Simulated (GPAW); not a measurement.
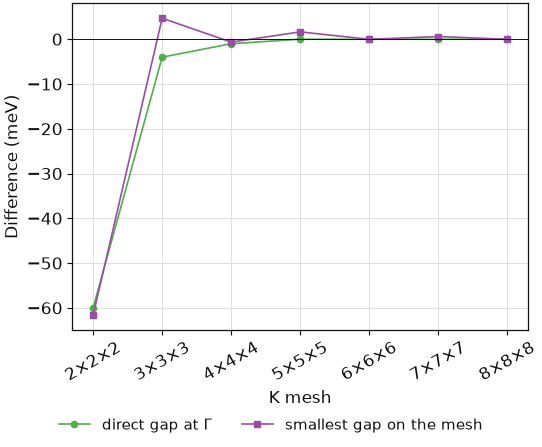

Gaps of antifluorite-type K2Se, space group Fm-3m, 3 atoms in the primitive cell (cubic a = 7.676 Å) as the k mesh is raised, all else fixed. The plot shows differences from the last run, and for the smallest gap from the finest mesh that holds both band edges. Method: PBE, JTH PAW 2.0, PBE, no spin polarisation, no spin-orbit coupling, 600 eV cutoff, Fermi-Dirac smearing of 0.05 eV (GPAW).

Which k mesh is enough for 10 meV?

The direct gap at Γ starts −60 meV from the last run and stays within 10 meV of it from 3×3×3 on. The smallest gap needs the band edges (X and Γ) on the mesh. The meshes that have them give 2.060 eV (2×2×2), 2.121 eV (4×4×4), 2.121 eV (6×6×6) and 2.122 eV (8×8×8), the last being the best value; the others give 2.126 eV (3×3×3), 2.123 eV (5×5×5) and 2.122 eV (7×7×7).

```csv
k mesh,direct gap at Γ (eV),smallest gap on the mesh (eV)
2×2×2,2.193,2.060
3×3×3,2.249,2.126
4×4×4,2.252,2.121
5×5×5,2.253,2.123
6×6×6,2.253,2.121
7×7×7,2.253,2.122
8×8×8,2.253,2.122
```

Spin-orbit coupling is left out, which matters for Se. LDA, GGA and most meta-GGA functionals understate gaps.

Timing: 7 timed runs behind this needed 8.2 to 41 s of wall time each (median 14 s), on one thread of AMD EPYC 7R43 (Zen 3). The hosts were shared with other jobs, which can slow a run.
